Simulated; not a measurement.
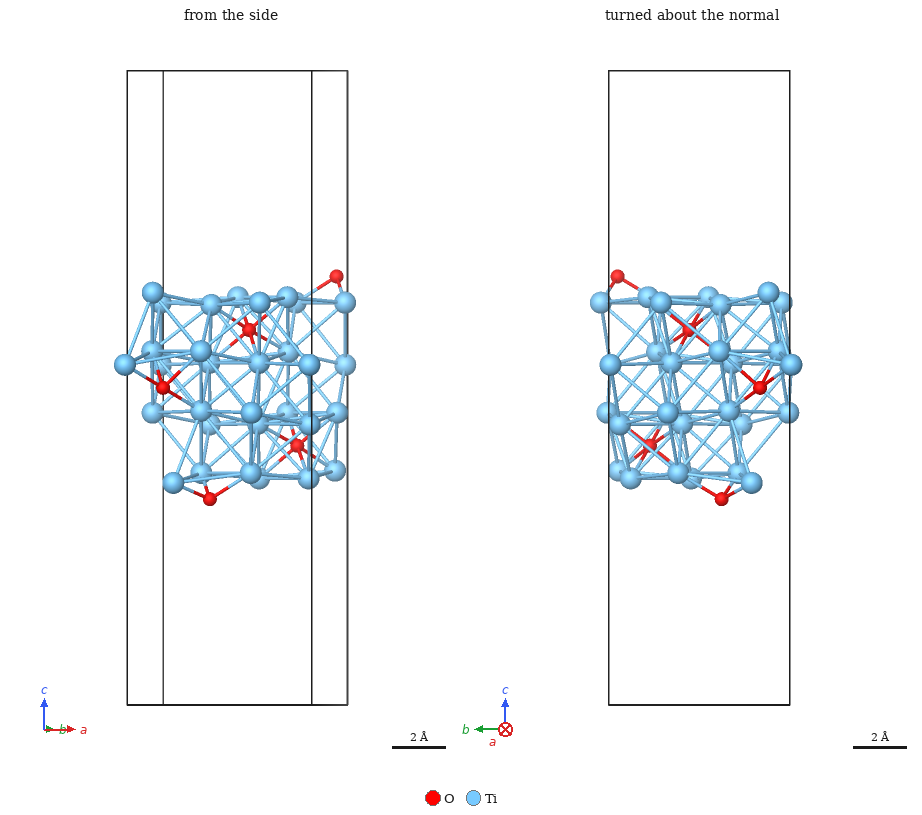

A ball-and-stick picture of a periodic slab, seen from the side and turned about the normal. The surface normal points up in side views; the box is the simulation cell.

The cell holds 24 Ti, 5 O. The slab was cut from bulk Ti6O (P-31m).

Q: Which species face the vacuum on either side?

A: The top face ends in O, the bottom face in O. The two faces are alike.

Q: How far apart are the outermost atoms along the normal?

A: About 8 Å from the lowest to the highest atom, with about 16 Å of vacuum to the next image.

Q: Name the surface by its Miller indices.

A: (1 1 1).

The model was built from a structure as deposited in the Crystallography Open Database, from which, or from its relaxed cell, a slab was cut. The atoms were relaxed in a fixed cell with the program, DFT PBE, scalar-relativistic, plane waves, PAW.

Cost: the PBE relaxation behind this (29 atoms in its input) took 6.1 min of wall time on 4 threads of Intel Xeon 6975P-C (Granite Rapids), with a peak memory of 4.5 GiB. The host was shared, so the time is rough. The program was a development build.
